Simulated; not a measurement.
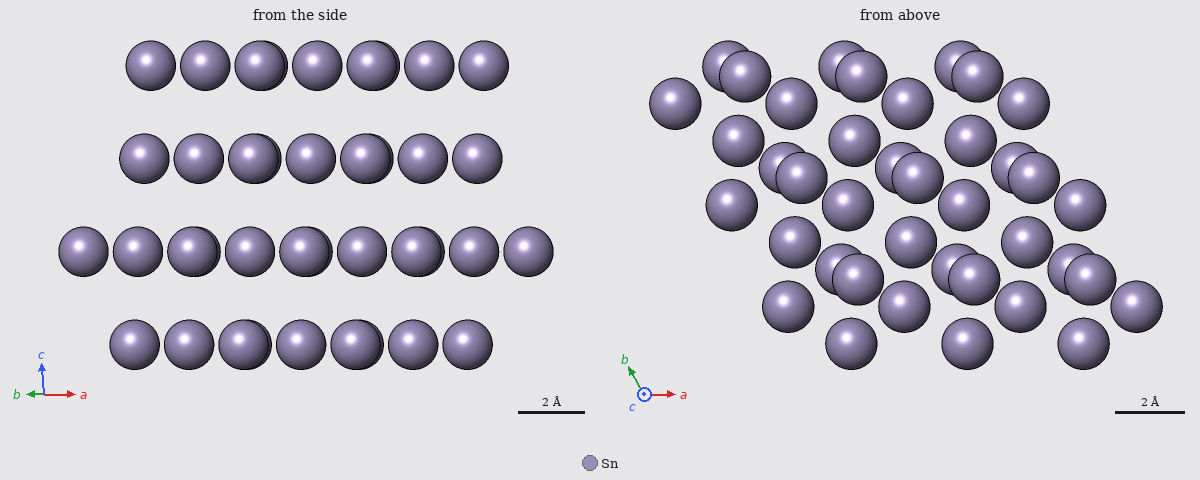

A spheres-only picture of a periodic slab, seen from the side and from above. The surface normal points up in side views; the vacuum is left out. 3×3 cells are drawn in the plane, with atoms at the edges repeated.

The cell holds 4 Sn.

Q: Estimate the thickness.

A: About 8 Å from the lowest to the highest atom.

Q: What is the stacking of atomic planes, top to bottom?

A: Four planes: Sn / Sn / Sn / Sn.

It derives from a structure listed in the Materials Project. The crystal was then opened or pressed together across a cut. The program was used for an electronic-structure calculation on it.

Time and hardware: the r2SCAN single point behind this (4 atoms in its input) took 1.8 min on 2 threads of Arm Neoverse V2, with a peak memory of 1.6 GiB. The host was shared, and the program was a development build.
